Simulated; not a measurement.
## Electronic structure of Co in real space

Input

```
crystal:
  lattice:
    - [-2.4287103965, 0.0, 0.0]
    - [-1.2143551982, -2.1033249018, 0.0]
    - [-0.6071775991, -1.0516624509, 11.7529910346]
  atoms:
    - { symbol: Co, position: [0.3333333333, -0.0416583333, 0.7499833333], spin: 1.72 }
    - { symbol: Co, position: [0.3333333333, 0.291675, 0.0833166667], spin: 1.72 }
    - { symbol: Co, position: [0.3333333333, 0.1250083333, 0.41665], spin: 1.72 }
    - { symbol: Co, position: [0.6666666667, 0.2083416667, 0.91665], spin: 1.72 }
    - { symbol: Co, position: [0.6666666667, 0.541675, 0.2499833333], spin: 1.72 }
    - { symbol: Co, position: [0.6666666667, 0.3750083333, 0.5833166667], spin: 1.72 }
basis:
  ecutwfc: 520.0
kpoints:
  mp_grid: { grid: [20, 20, 4] }
hamiltonian:
  xc: lda
  pseudopotentials: { kind: paw, paw: { folder: soft_1 } }
scf:
  occupations: { method: gaussian, width: 0.15 }
output:
  forces: true
  stress: true
  eigenvalues: true
  populations: true
  write_density: true
  write_potential: true
  elf: true
  volumetric_format: npy
magnetization:
  spin_polarized: true
```

Command:

```sh
dft run input.yaml --threads 4 --pin off --max-ram 8192MiB --backend cpu --events-out ev --progress --plain --runs-dir out
```

Below, planes, directions and counts refer to the conventional cell (a = 4.21 Å, b = 2.43 Å, c = 11.94 Å, α = 90.00°, β = 100.15°, γ = 90.00°).

Space group C2/m; a point of a scan over the structure, not its minimum; not relaxed (largest force 1.7 eV/Å); computed pressure about 3 GPa in this cell; the SCF solution may not be the lowest one; PAW files of the earlier set (soft_1); spin-polarised.

Level of theory: DFT LDA, scalar-relativistic, plane waves, PAW.

The density is the valence pseudo-density of a PAW calculation; it isn't the true density close to the nuclei.

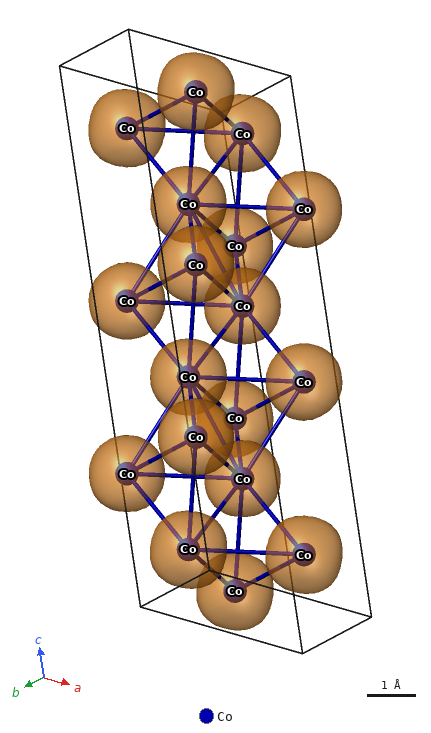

Figure 1. Isosurfaces of the spin density at +0.1 (orange) and −0.1 e/Å³ (purple), seen at an oblique angle. Sticks mark near contacts.

> Which atoms carry the moments, and with what signs?

The largest spin moments sit on Co: +1.5 μB (×12) in one cell of 12 atoms: parallel moments (a ferromagnetic arrangement) in this solution. The cell of the calculation (6 atoms) carries 9.1 μB of net spin moment. Only one sign reaches the isovalue.

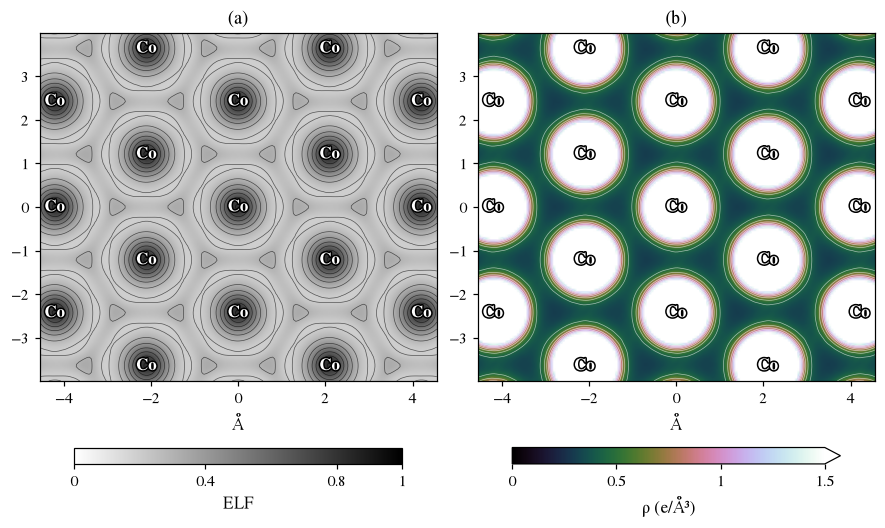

Figure 2. (a) ELF; (b) valence electron density on the (001) plane of the conventional cell.

> What does the map show?

The plane passes through Co nuclei.
Co–Co (2.43 Å): ρ at the midpoint is about 0.38 e/Å³; the ELF is about 0.25 at the midpoint; no shared electron pair shows on this line.
Between the atoms the lowest density in this plane is 0.3 e/Å³.
The features right at Co lie inside the PAW spheres, where the map follows smoothed inner orbitals and isn't to be read closely.

Run time: the LDA single point behind this (6 atoms in its input) took 4.6 min of wall time on 4 threads of Arm Neoverse V1, with a peak memory of 5.1 GiB. The host was shared, and the program was a development build.
